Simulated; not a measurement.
# CdO (Monteponite) (Fm-3m): convergence with xc grid

Aim: find how far xc grid must go before the results for CdO (Monteponite) settle, at PBE. This setting moves, with any that are tied to it; all else stays.

All numbers are computed with an electronic-structure code; they aren't measurements. Logs are shortened: lines on timing, memory, paths and dates and some standing lists are left out, and cuts for length are marked.

## (1) The crystal as given

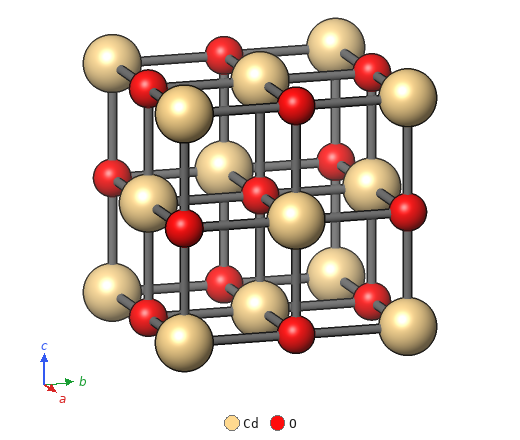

The structure, seen slightly off an axis (cadmium orange, oxygen red).

## (2) With xc grid 1

input.yaml

```yaml
crystal:
  lattice:
    - [0.0, 2.3495, 2.3495]
    - [2.3495, 0.0, 2.3495]
    - [2.3495, 2.3495, 0.0]
  atoms:
    - { symbol: Cd, position: [0.0, 0.0, 0.0] }
    - { symbol: O, position: [0.5, 0.5, 0.5] }
hamiltonian:
  xc: pbe
  pseudopotentials: { kind: paw_fr }
magnetization:
  noncollinear: true
  spin_orbit: true
kpoints:
  mp_grid: { grid: [8, 8, 8] }
scf:
  occupations: { method: cold, width: 0.05 }
output:
  forces: true
  stress: true
  eigenvalues: true
basis:
  xc_grid: 1
```

Potentials or basis: built-in PAW.

Launch:

```console
$ dft run input.yaml --threads 2 --pin off --max-ram 5632MiB --backend cpu --events-out ev --progress --plain --runs-dir out
```

Output:

```text
Warning: RAYON_NUM_THREADS=2 ignored (pool sized by the plan → 2); use --threads N
Engine: dft, aarch64-unknown-linux-gnu
Pseudopotentials: kind: paw_fr
Pseudopotential: Cd, paw_fr, valence charge 20, recommended cutoff 420 eV (normal), Cd.paw#standard-fr
Pseudopotential: O, paw_fr, valence charge 6, recommended cutoff 420 eV (normal), O.paw#standard-fr
Functional definition: PBE
  parameter kappa = 0.804
  parameter beta = 0.06672455060314922
  exchange = pbe_x(kappa = kappa, mu = beta*pi^2/3)
  correlation = pbe_c(beta = beta)
non-collinear run that drives no moment, with spin-orbit: no starting moment large enough to seed its density (crystal.atoms[].spin), no starting occupations that ask for one, no magnetisation constraint and no magnetic field, so the semilocal B_xc is pinned to zero
Crystal: 2 atoms, lattice volume = 25.939 Å³
Basis set: ecut = 420 eV, 531 PW (Γ)
Bands: 34, of which v1, the nominal top of the filled ones, is band 26 counted from 1 (25 counted from 0)
Symmetry: 48 space group operations + 48 with time reversal
Magnetic group: BNS 225.117 (UNI 1619), of the structure as read, at distance tolerance 3.0e-5 Å
k-points: 29 of 512
Projection manifold: j_resolved (fully-relativistic pseudo-atomic orbitals)
Non-local potential: Cd, projectors of the file, l = 0: 3, l = 1: 4, l = 2: 4, l = 3: 2
Non-local potential: O, projectors of the file, l = 0: 2, l = 1: 4, l = 2: 2
PAW form: soft (Blöchl's): semilocal exchange-correlation on the pseudo side does not see the compensation charge
PAW one-centre angular grid: Cd, 590 points (default); XC on 64 Gauss nodes
PAW one-centre angular grid: O, 110 points (default); XC on 64 Gauss nodes
Initial density: superposition of atomic densities (chi_scale 0.1, normalization cell, long waves kept (reshape's long-wave potential 0.00 eV rms))
Initial wavefunctions: pseudopotential atomic-orbital guess
Functional: x = pbe(κ = 0.804, μ = 0.2195149727645171), c = pbe(β = 0.06672455060314922)
SCF iter   1: F=—  HF=-8824.552798 eV  |F-HF|=—  |Δ(HF+E_count)|=         —  Δρ=9.10e-2  dr2=1.57e0  dr2_m=0.00e0 (ungated)  ethr=3.10e-3  |M|=0.00e0 ∫|m|=0.00e0 μB  |m|>n=0.0e0 m-floor=0.0e0 τ_xc=0.0e0  β_m=0.30  ⟨swp⟩=7.3  Hψ=2417  notcnv=0  defer=6
preconditioner: auto → Kerker (q_TF=auto, 2.729 Å⁻¹)  [metal: Δε(μ)=0.860 eV  Ē_g=16.068 eV  σ=0.050 eV  W_gap=0.47  n_scr=14 (ndim 8)  ℏωp=30.9 eV  f_vac=0.000  D(μ)=0.36/eV (n_scr^D=0)]
spin=Noncollinear: Kerker preconditioning applied to the charge; magnetization (m_x, m_y, m_z) channels mix plain (no charge-response kernel on spin).
SCF iter   2: F=—  HF=-8824.229826 eV  |F-HF|=—  |Δ(HF+E_count)|=   3.23e-1  S|Δr|=    0.00e0  Δρ=5.16e-2  dr2=5.18e-1  dr2_m=0.00e0 (ungated)  ethr=3.10e-3  |M|=0.00e0 ∫|m|=0.00e0 μB  |m|>n=0.0e0 m-floor=0.0e0 τ_xc=0.0e0  β_m=0.48  ⟨swp⟩=2.9  Hψ=881  notcnv=0  defer=84
SCF iter   3: F=—  HF=-8824.103584 eV  |F-HF|=—  |Δ(HF+E_count)|=   1.26e-1  S|Δr|=    0.00e0  Δρ=1.47e-2  dr2=3.94e-2  dr2_m=0.00e0 (ungated)  ethr=1.99e-3  |M|=0.00e0 ∫|m|=0.00e0 μB  |m|>n=0.0e0 m-floor=0.0e0 τ_xc=0.0e0  β_m=0.70  ⟨swp⟩=2.0  Hψ=798  notcnv=0  defer=84
SCF iter   4: F=—  HF=-8824.103484 eV  |F-HF|=—  |Δ(HF+E_count)|=   9.99e-5  S|Δr|=    0.00e0  Δρ=3.53e-3  dr2=3.40e-3  dr2_m=0.00e0 (ungated)  ethr=1.51e-4  |M|=0.00e0 ∫|m|=0.00e0 μB  |m|>n=0.0e0 m-floor=0.0e0 τ_xc=0.0e0  β_m=0.79  ⟨swp⟩=2.9  Hψ=896  notcnv=0  defer=82
SCF iter   5: F=—  HF=-8824.104346 eV  |F-HF|=—  |Δ(HF+E_count)|=   8.62e-4  S|Δr|=    0.00e0  Δρ=1.32e-3  dr2=3.08e-4  dr2_m=0.00e0 (ungated)  ethr=1.31e-5  |M|=0.00e0 ∫|m|=0.00e0 μB  |m|>n=0.0e0 m-floor=0.0e0 τ_xc=0.0e0  β_m=0.90  ⟨swp⟩=2.4  Hψ=725  notcnv=0  defer=82
SCF iter   6: F=—  HF=-8824.104698 eV  |F-HF|=—  |Δ(HF+E_count)|=   3.52e-4  S|Δr|=    0.00e0  Δρ=2.79e-4  dr2=1.28e-5  dr2_m=0.00e0 (ungated)  ethr=1.19e-6  |M|=0.00e0 ∫|m|=0.00e0 μB  |m|>n=0.0e0 m-floor=0.0e0 τ_xc=0.0e0  β_m=0.95  ⟨swp⟩=2.0  Hψ=670  notcnv=0  defer=82
SCF iter   7: F=—  HF=-8824.104699 eV  |F-HF|=—  |Δ(HF+E_count)|=   1.32e-6  S|Δr|=    0.00e0  Δρ=6.63e-5  dr2=8.37e-7  dr2_m=0.00e0 (ungated)  ethr=4.91e-8  |M|=0.00e0 ∫|m|=0.00e0 μB  |m|>n=0.0e0 m-floor=0.0e0 τ_xc=0.0e0  β_m=0.97  ⟨swp⟩=2.0  Hψ=714  notcnv=0  defer=82
SCF iter   8: F=-8824.104700 eV  HF=-8824.104700 eV  |F-HF|=4.14e-8  |Δ(HF+E_count)|=   5.09e-7  S|Δr|=    0.00e0  Δρ=1.20e-5  dr2=2.12e-8  dr2_m=0.00e0 (ungated)  ethr=3.85e-10  |M|=0.00e0 ∫|m|=0.00e0 μB  |m|>n=0.0e0 m-floor=0.0e0 τ_xc=0.0e0  ⟨swp⟩=9.0  Hψ=2163  notcnv=0
SCF 1 converged in 8 iterations: F = -8824.104700 eV  dr2 = 2.12e-8
SCF converged after 8 iterations
Stability not checked: this state was not tested for a lower state beside it, because cold or Methfessel-Paxton smearing, or corrected tetrahedra, fill the levels in a way that the test cannot read (fill_not_monotonic; see scf.lower_state_search)
Magnetization: |M| = 0.0000 μB,  M = (+0.0000, +0.0000, +0.0000) μB
Absolute magnetization: 0.0000 μB (∫|m|)
  site 0: m = (+0.0000, +0.0000, +0.0000) μB, |m| = 0.0000 μB  (R = 0.97 Å)
  site 1: m = (+0.0000, +0.0000, +0.0000) μB, |m| = 0.0000 μB  (R = 0.97 Å)
Free energy (F): -8824.104700 eV
Harris-Foulkes:  -8824.104700 eV  (|F-HF|=4.14e-8)
Internal energy: -8824.105405 eV  (E = F + TS)
E sigma→0 (E₀):  -8824.104935 eV
Entropy (-TS):   0.000705 eV (0.353 meV/atom)
Fermi energy:    12.713989 eV
--- Per-component energies (eV) ---
  E_band       = -352.635141
  E_kinetic    = 680.220609
  E_local      = -3034.024146  (includes V_loc(G=0)·N_el)
  E_nonlocal   = 82.012450
  E_hartree    = 1406.381295
  E_xc         = -250.432924
  E_vxc        = -315.733790  (∫ρ·V_xc dr)
  E_paw        = -4244.665003  (= ΣΔE_a)
  E_vpaw       = -577.881399  (= ΣTr[D̂ρ^β])
  E_aug_tail   = 0.002387  (compensation charges beyond the density's cutoff)
  E_ewald      = -3463.600073
  E_smearing   = 0.000705  (= −TS)
  E_closure    = 0.000000  (closes the sum)
  Σ components = -8824.104700   (vs F -8824.104700, Δ=0.00e0)
--- Forces (eV/Å), atoms counted from 1 ---
  atom   1  Cd    -0.00000000     0.00000000    -0.00000000
  atom   2  O      0.00000000    -0.00000000    -0.00000000
  max |Σ_I F_I| component: 9.47e-30 eV/Å
--- Stress (GPa, compression-positive) ---
        6.043749       0.000000       0.000000
       -0.000000       6.043749       0.000000
        0.000000       0.000000       6.043749
  P = ⅓ Tr σ = 6.0437 GPa (60.437 kbar)
--- Band table (eV; the first three rows and the last of 29) ---
  k-point 0: bands = ["-87.6814", "-87.6814", "-52.8139", "-52.8139", "-47.0044", "-47.0044", "-47.0044", "-47.0044", "-4.6641", "-4.6641", "5.6837", "5.6837", "5.6837", "5.6837", "6.2660", "6.2660", "6.4832", "6.4832", "6.4832", "6.4832", "11.2886", "11.2886", "11.3538", "11.3538", "11.3538", "11.3538", "12.2888", "12.2888", "27.2153", "27.2153", "29.6962", "29.6962", "29.6962", "29.6962"]
  k-point 1: bands = ["-87.6812", "-87.6812", "-52.8146", "-52.8146", "-47.0065", "-47.0065", "-47.0049", "-47.0049", "-4.5581", "-4.5581", "5.6478", "5.6478", "5.6651", "5.6651", "6.2686", "6.2686", "6.3484", "6.3484", "6.4474", "6.4474", "10.2079", "10.2079", "11.5335", "11.5335", "11.5616", "11.5616", "13.6480", "13.6480", "25.6423", "25.6423", "28.2120", "28.2120", "28.6649", "28.6649"]
  k-point 2: bands = ["-87.6809", "-87.6809", "-52.8165", "-52.8165", "-47.0114", "-47.0114", "-47.0059", "-47.0059", "-4.2894", "-4.2894", "5.4866", "5.4866", "5.4984", "5.4984", "5.9977", "5.9977", "6.3644", "6.3644", "6.4741", "6.4741", "9.2569", "9.2569", "12.0384", "12.0384", "12.0398", "12.0398", "15.3250", "15.3250", "22.8733", "22.8733", "26.3351", "26.3351", "26.7855", "26.7855"]
  k-point 28: bands = ["-87.6800", "-87.6800", "-52.8208", "-52.8208", "-47.0174", "-47.0174", "-47.0139", "-47.0139", "-3.9198", "-3.9198", "5.4870", "5.4870", "5.8757", "5.8757", "6.0647", "6.0647", "6.5939", "6.5939", "7.0986", "7.0986", "9.6929", "9.6929", "9.7238", "9.7238", "10.8355", "10.8355", "18.7222", "18.7222", "21.5207", "21.5207", "21.6769", "21.6769", "23.4566", "23.4566"]
```

Run time: 2.2 s. Hardware: 2 threads of Arm Neoverse V1, shared host; peak memory 0.35 GiB.

What came out:

```
Free energy            : -8824.1047 eV
Pressure               : 6.0 GPa
Band gap on the k mesh : none (metal or under the smearing width)
```

## (3) With xc grid 2

input.yaml, as its differences from that of step 2:

```diff
@@ -23,2 +23,2 @@
 basis:
-  xc_grid: 1
+  xc_grid: 2
```

Potentials or basis: built-in PAW.

Launch:

```console
$ dft run input.yaml --threads 2 --pin off --max-ram 5632MiB --backend cpu --events-out ev --progress --plain --runs-dir out
```

It took 2.2 s on 2 threads of Arm Neoverse V1, shared host; peak memory 0.35 GiB.

Results:

```
Free energy            : -8824.1047 eV
Pressure               : 6.0 GPa
Band gap on the k mesh : none (metal or under the smearing width)
```

## (4) With xc grid 3

input.yaml, as its differences from that of step 3:

```diff
@@ -23,2 +23,2 @@
 basis:
-  xc_grid: 2
+  xc_grid: 3
```

Launch:

```console
$ dft run input.yaml --threads 2 --pin off --max-ram 5632MiB --backend cpu --events-out ev --progress --plain --runs-dir out
```

Run time: 2.3 s. Hardware: 2 threads of Arm Neoverse V1, shared host; peak memory 0.36 GiB.

Results (log left out):

```
Free energy            : -8824.1047 eV
Pressure               : 6.0 GPa
Band gap on the k mesh : none (metal or under the smearing width)
```

## (5) With xc grid 4

input.yaml, as its differences from that of step 4:

```diff
@@ -23,2 +23,2 @@
 basis:
-  xc_grid: 3
+  xc_grid: 4
```

Launch:

```console
$ dft run input.yaml --threads 2 --pin off --max-ram 5632MiB --backend cpu --events-out ev --progress --plain --runs-dir out
```

Wall time 2.5 s (2 threads of Arm Neoverse V1, shared host); peak memory 0.39 GiB.

Results (log left out):

| Property | Result |
| --- | --- |
| Free energy | -8824.1047 eV |
| Pressure | 6.0 GPa |
| Band gap on the k mesh | none (metal or under the smearing width) |

## (6) With xc grid 5

input.yaml, as its differences from that of step 5:

```diff
@@ -23,2 +23,2 @@
 basis:
-  xc_grid: 4
+  xc_grid: 5
```

Potentials or basis: built-in PAW.

Launch:

```console
$ dft run input.yaml --threads 2 --pin off --max-ram 5632MiB --backend cpu --events-out ev --progress --plain --runs-dir out
```

Run time: 2.9 s. Hardware: 2 threads of Arm Neoverse V1, shared host; peak memory 0.42 GiB.

The run converged. Its results:

```yaml
Free_energy: -8824.1047 eV
Pressure: 6.0 GPa
Band_gap_on_the_k_mesh: none (metal or under the smearing width)
```

## (7) Summary

| xc grid | energy less the tightest run, at zero smearing (meV/atom) | SCF cycles | CPU time (s) | peak memory (GiB) |
| --- | --- | --- | --- | --- |
| 1 | 0.00 | 8 | 4.1 | 0.35 |
| 2 | 0.01 | 8 | 4.2 | 0.35 |
| 3 | 0.00 | 8 | 4.5 | 0.36 |
| 4 | 0.00 | 8 | 4.8 | 0.39 |
| 5 | 0.00 | 8 | 5.5 | 0.42 |

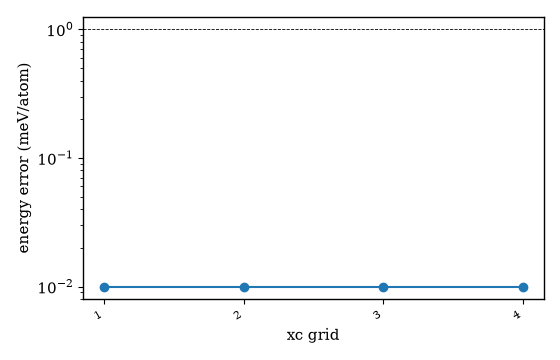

Size of the energy error against the tightest run, which is left out; errors under 0.01 meV/atom are drawn at 0.01, and the dashed line marks 1 meV/atom.

Against the tightest run, the energy stays within 1 meV/atom from 1 on. The tightest run that finished is the yardstick and may itself not be fully converged.
